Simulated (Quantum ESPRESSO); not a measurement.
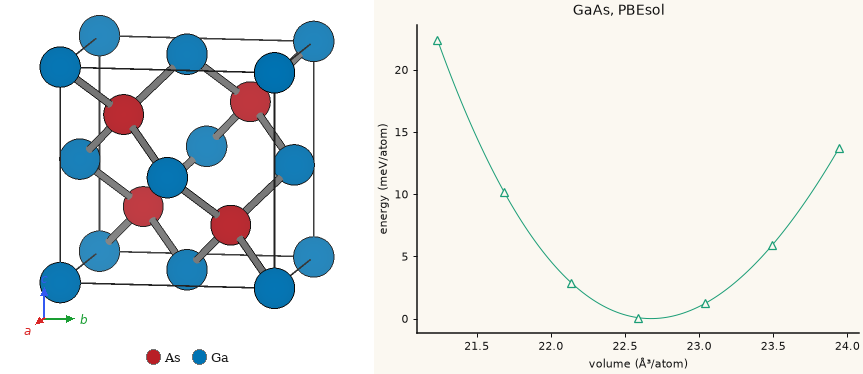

The picture above shows the energy against volume for GaAs, space group F-43m (No. 216). The conventional cell is drawn beside the plot.

The given structure:
```xyz
2
Lattice="0.0000 2.8268 2.8268 2.8268 0.0000 2.8268 2.8268 2.8268 0.0000" Properties=species:S:1:pos:R:3 pbc="T T T"
As    4.2403    4.2403    4.2403
Ga    0.0000    0.0000    0.0000
```

Calculation (Quantum ESPRESSO 7.5): plane-wave DFT, no spin polarisation; energies at scaled volumes of the given cell, shape and fractions fixed, counted from the fit's minimum, third-order Birch-Murnaghan fit. Level: PBEsol.

k mesh 8×8×8; occupations Fermi–Dirac; smearing width 0.05 eV; potentials PseudoDojo 0.4.1 SR PBEsol standard; wave cutoff 1143 eV; density cutoff 4572 eV.

This calculation gives: equilibrium volume 22.68 Å³/atom and bulk modulus 68.9 GPa.

Now Ga is replaced by In on all its sites, which gives InAs in the same structure. What happens?

The equilibrium volume rises from 22.68 to 28.25 Å³/atom (+25 %) and the bulk modulus falls from 68.9 to 55.8 GPa (−19 %).

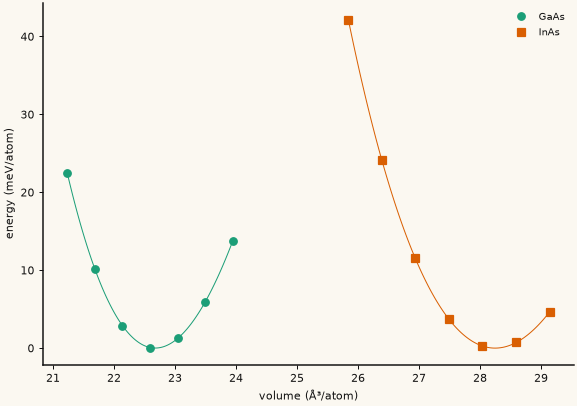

The two results together.

V0 and the bulk modulus come from third-order Birch–Murnaghan fits.

Of two timed runs behind this (PBEsol equation of state; inputs of 2 atoms), the shorter took 3.5 min of wall time and the longer 4.9 min, on one thread of Arm Neoverse V1 or Arm Neoverse V2. Launch command: `OMP_NUM_THREADS=1 pw.x -in pw.in > pw.out`. The hosts were shared with other jobs, which can slow a run.
